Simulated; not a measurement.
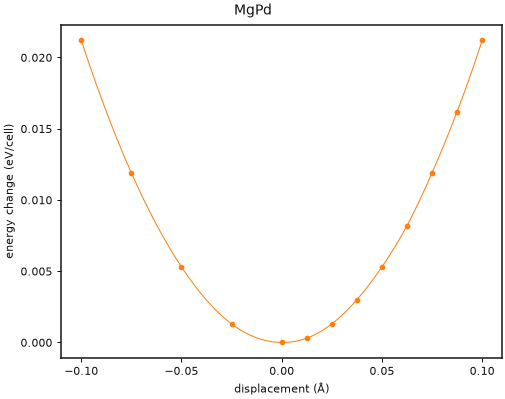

The figure shows the energy change against displacement for MgPd, space group Pm-3m (No. 221).

Starting cell:
```yaml
crystal:
  lattice:
    - [3.16000, 0.00000, 0.00000]
    - [0.00000, 3.16000, 0.00000]
    - [0.00000, 0.00000, 3.16000]
  atoms:
    - { symbol: Mg, position: [0.00000, 0.00000, 0.00000] }
    - { symbol: Pd, position: [0.50000, 0.50000, 0.50000] }
```

Calculation: all atoms of one element of a crystal moved along a line, all else fixed, by plane-wave density functional theory with PAW datasets, free energies less that of the undisturbed cell, pressure positive in compression; scalar-relativistic. Level: PBEsol, no spin polarisation.

- wave cutoff: 420 eV
- k mesh: 16×16×16
- occupations: Gaussian
- smearing width: 0.15 eV
- k shift: (0, 0, 0) (mesh steps)
- start: as given
- moved element: Mg
- direction: (−0.5774, −0.5774, −0.5774) (Cartesian unit vector)

The points at displacement −0.075, −0.025, 0.05 and 0.1 follow from computed ones by symmetry.

From this curve and the settings, what does the calculation give for the force along the direction (sum over moved atoms) and pressure at the same points?

The force along the direction (sum over moved atoms) falls from 0.4283 eV/Å at displacement −0.1000 Å to −0.4283 eV/Å at 0.1000 Å, and changes sign near 0.000 Å. The pressure goes from −1.344 GPa at displacement −0.1000 Å to −1.344 GPa at 0.1000 Å, not monotonically, with a low of −1.686 GPa at 0.0000 Å.

```tsv
displacement (Å)	force along the direction (sum over moved atoms) (eV/Å)	pressure (GPa)
-0.1000	0.4283	-1.344
-0.0750	0.3187	-1.494
-0.0500	0.2113	-1.601
-0.0250	0.1053	-1.665
0.0000	0.0000	-1.686
0.0125	-0.0527	-1.681
0.0250	-0.1053	-1.665
0.0375	-0.1581	-1.638
0.0500	-0.2113	-1.601
0.0625	-0.2648	-1.553
0.0750	-0.3187	-1.494
0.0875	-0.3733	-1.425
0.1000	-0.4283	-1.344
```

Caveats: reference crystal is not relaxed.

Cost: 9 of the runs behind this (PBEsol single point; inputs of 2 atoms) took 6.7 to 15 s of wall time each (median 15 s), on one thread of Arm Neoverse V1 or Arm Neoverse V2. Launch command: `dft run input.yaml --threads 1 --pin off --max-ram 2560MiB --backend cpu --events-out ev --progress --plain --runs-dir out`. The hosts were shared, so the times are rough. The program was a development build.
